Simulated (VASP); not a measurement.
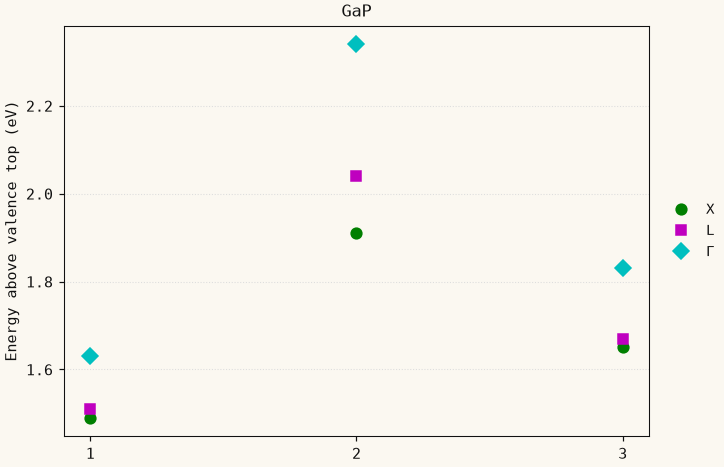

Lowest conduction level at each named k point, counted from the valence-band top at Γ, by several methods on one cell of zincblende GaP, space group F-43m, 2 atoms in the primitive cell; cubic a = 5.451 Å. All runs are without spin-orbit coupling and carry no moments.

Which column is which method? They are LDA, PBE and r2SCAN.

Answer. 1 is LDA; 2 is r2SCAN; 3 is PBE.

```
method  program  X (eV)  L (eV)  Γ (eV)
   LDA     VASP    1.49    1.51    1.63
   PBE     VASP    1.65    1.67    1.83
r2SCAN     VASP    1.91    2.04    2.34
```

Does r2SCAN shift these levels rigidly from PBE?

Answer. The shifts are +0.26 eV at X, +0.37 eV at L and +0.51 eV at Γ: a spread of 0.25 eV on a mean of 0.38 eV, so one shift doesn't describe them.

Settings. LDA: VASP PAW LDA potentials, release 64 (Ga_d, P), 6×6×6 k mesh, 520 eV cutoff, Gaussian smearing of 0.03 eV (VASP). PBE: VASP PAW PBE potentials, release 64 (Ga_d, P), 6×6×6 k mesh, 520 eV cutoff, Gaussian smearing of 0.03 eV (VASP 6.6.1). r2SCAN: VASP PAW PBE potentials, release 64 (Ga_d, P), 8×8×8 k mesh, 600 eV cutoff, Gaussian smearing of 0.03 eV (VASP 6.6.1).

Measured GaP has its conduction bottom near X; the order of its valleys hangs on the functional and the volume. LDA, GGA and most meta-GGA functionals understate gaps. r2SCAN: the PAW data sets were made with another functional.

Wall time of the runs with 2 atoms in the input: LDA single point, 2.6 s on 4 MPI ranks of Intel Xeon 6975P-C (Granite Rapids); PBE single point, 3.4 s on 4 MPI ranks of Intel Xeon 6975P-C (Granite Rapids); r2SCAN cell relaxation, 61 s on one MPI rank of Intel Xeon Platinum 8375C (Ice Lake). Launch command of the longest: `mpirun -np 1 vasp_std > vasp.out`. The times give a sense of scale, and aren't a controlled comparison. The hosts were shared, so the times are rough.
